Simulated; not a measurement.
Cell and atoms:

```
CELL_PARAMETERS angstrom
5.13387 0.00000 0.00000
0.00000 5.13387 0.00000
0.00000 0.00000 5.13387
ATOMIC_POSITIONS crystal
Co 0.00000 0.00000 0.00000
Si 0.25000 0.75000 0.75000
Si 0.25000 0.25000 0.75000
Co 0.00000 0.50000 0.50000
Si 0.25000 0.25000 0.25000
Si 0.25000 0.75000 0.25000
Co 0.50000 0.00000 0.50000
Si 0.75000 0.75000 0.25000
Si 0.75000 0.25000 0.25000
Co 0.50000 0.50000 0.00000
Si 0.75000 0.25000 0.75000
Si 0.75000 0.75000 0.75000
```

**Characterise the structure given above.**

The material is CoSi₂. Space group Fm-3m (No. 225), lattice face-centred cubic. Type of structure: fluorite (CaF₂ type). In the cell are 4 Co, 8 Si, which makes 4 formula units. Coordination numbers (contacts within bonding distance): Co 8 and Si 10.

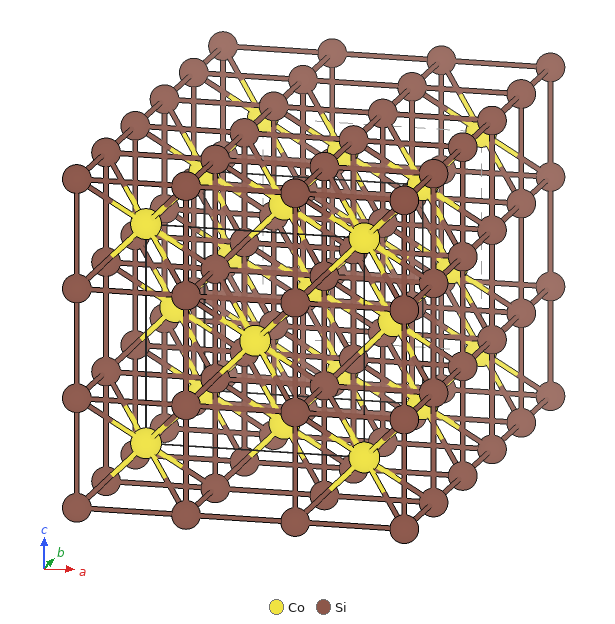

An orthographic ball-and-stick view of the structure, slightly off an axis. The drawing covers 1×2×1 cells, and the solid lines enclose one conventional unit cell. A few atoms beyond the faces are included. Colours: cobalt yellow, silicon brown.

The cell started as a structure as deposited in the Crystallography Open Database. It was relaxed with the program, DFT PBEsol, scalar-relativistic, plane waves, PAW under a constraint or pressure on the cell, so some stress remains.

At this level of theory the run's own cell isn't at rest (compressed, at 25 GPa), so its distances can differ from those at equilibrium, the more so the softer the solid.

Run time: the run behind this (3 atoms in its input) needed 10 s (wall time) on one thread of virtual AMD Turin (Zen 5), with a peak memory of 0.41 GiB. The command was `dft run input.yaml --threads 1 --pin off --max-ram 2560MiB --backend cpu --events-out ev --progress --plain --runs-dir out`. The host was shared, so the time is rough. The program was a development build.
